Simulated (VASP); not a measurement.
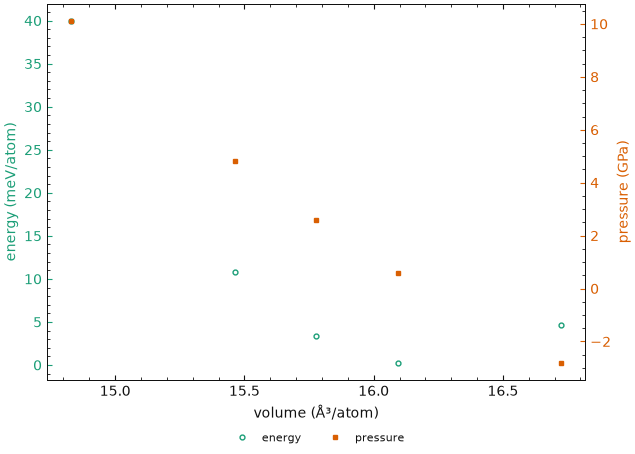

Plotted: energy and pressure against volume for MgPd, space group Pm-3m (No. 221).

Cell as given: a = 3.160 Å, b = 3.160 Å, c = 3.160 Å, α = 90.00°, β = 90.00°, γ = 90.00°; 2 atoms.

Computed with VASP 6.6.1: plane-wave DFT, no spin polarisation; energies at scaled volumes of the given cell, shape and fractions fixed, counted from the fit's minimum, third-order Birch-Murnaghan fit. Level: PBE.

- k mesh: 8×8×8
- occupations: Fermi–Dirac
- smearing width: 0.05 eV
- potentials: VASP PAW PBE potentials, recommended
- wave cutoff: 520 eV

The points at volume 15.15 Å³/atom and 16.41 Å³/atom are left out of the plot. What values does the calculation give there?

| volume (Å³/atom) | energy (meV/atom) | pressure (GPa) |
| --- | --- | --- |
| 15.15 | 22.75 | 7.33 |
| 16.41 | 0.77 | −1.21 |

Time and hardware: 8 timed runs behind this (inputs of 2 atoms) needed 6 to 45 s of wall time each (median 6.5 s), on one MPI rank of Intel Xeon Platinum 8559C (Emerald Rapids). The hosts were shared, so the times are rough.
